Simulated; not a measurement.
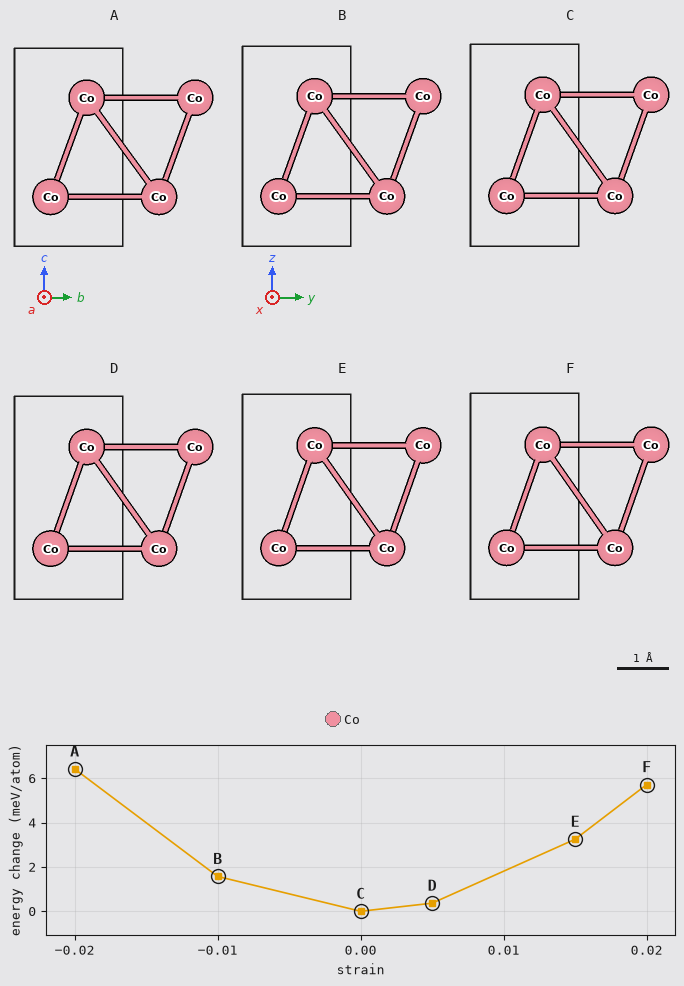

Energy scan for crystalline Co (P6_3/mmc), in which the cell is strained along z alone, with the atoms kept at their fractional coordinates. x, y and z are the Cartesian axes of the input. The lettered frames are marked on the plot. The picture is a ball-and-stick view of the cell of the calculation, repeated 3 × 2 × 1 with one cell outlined, seen along the a axis.

Method: DFT PBEsol, scalar-relativistic, plane waves, PAW. Set-up: plane-wave cutoff 420 eV; k-point mesh 30 × 30 × 16; occupations gaussian; smearing width 0.15 eV; collinear spin. Energies (free energies at the smearing named) are counted from the relaxed crystal.

> Read off the main features of the energy profile.

Of the computed points the lowest is at the strain 0.00, 0.00 meV/atom. At the ends of the scan the energy is 6.42 meV/atom (−0.02) and 5.72 meV/atom (0.02). The curvature at zero strain, (1/V) d²E/dε², is about 470 GPa; it is C₃₃ with clamped ions. The distortion keeps the space group P6_3/mmc. At the strain −0.02 the cell of the drawing goes c 3.969 → 3.890 Å.

Run times: 6 of the runs behind this (PBEsol single point; inputs of 2 atoms) took 61 to 75 s of wall time each (median 64 s), on one thread of Intel Xeon Platinum 8259CL (Skylake/Cascade Lake). The hosts were shared, so the times are rough. The program was a development build.
